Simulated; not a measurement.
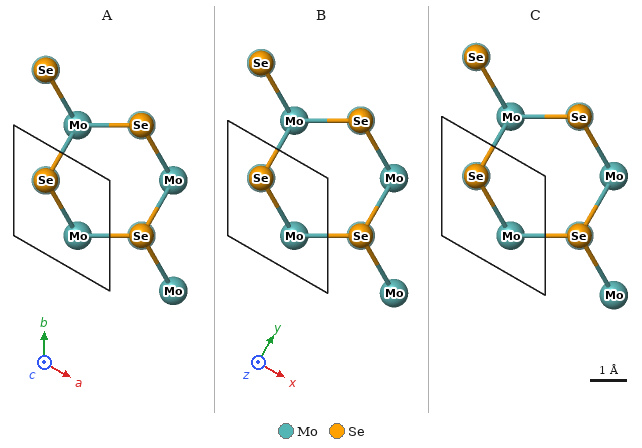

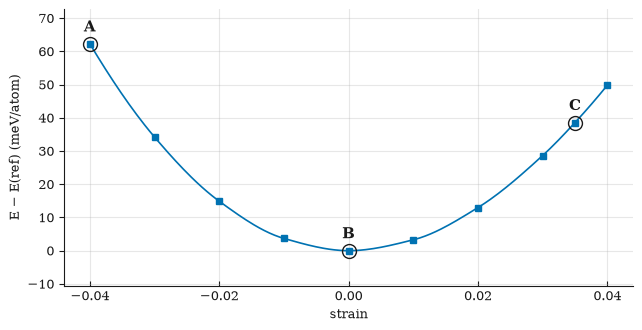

Crystalline MoSe$_{2}$ (P6_3/mmc): the cell is strained equally along x and y, with the atoms kept at their fractional coordinates. x, y and z are the Cartesian axes of the input. The lettered frames are marked on the plot. The picture is a ball-and-stick view of the cell of the calculation, repeated 2 × 2 × 1 with one cell outlined, seen along the c axis.

Theory: DFT PBE+D3(BJ), scalar-relativistic, plane waves, PAW. (plane-wave cutoff 420 eV; k-point mesh 12 × 12 × 2; occupations gaussian; smearing width 0.05 eV; no spin polarisation). Energies (free energies at the smearing named) are counted from the relaxed crystal.

Describe the profile.

The lowest computed point lies at the strain 0.00 (0.0 meV/atom). The end points stand at 62.3 meV/atom (−0.04) and 49.8 meV/atom (0.04). The curvature at zero strain, (1/V) d²E/dε², is about 570 GPa; it is C₁₁ + C₂₂ + 2C₁₂ with clamped ions. The distortion keeps the space group P6_3/mmc. At the strain −0.04 the cell of the drawing goes a 3.276 → 3.145 Å, b 3.276 → 3.145 Å.

Cost: 10 of the runs behind this (PBE+D3(BJ) single point; inputs of 6 atoms) needed 3.5 to 4 s of wall time each (median 3.7 s), on one thread of AMD EPYC 9R45 (Zen 5). Launch command: `dft run input.yaml --threads 1 --pin off --max-ram 2560MiB --backend cpu --events-out ev --progress --plain --runs-dir out`. The hosts were shared, so the times are rough. The program was a development build.
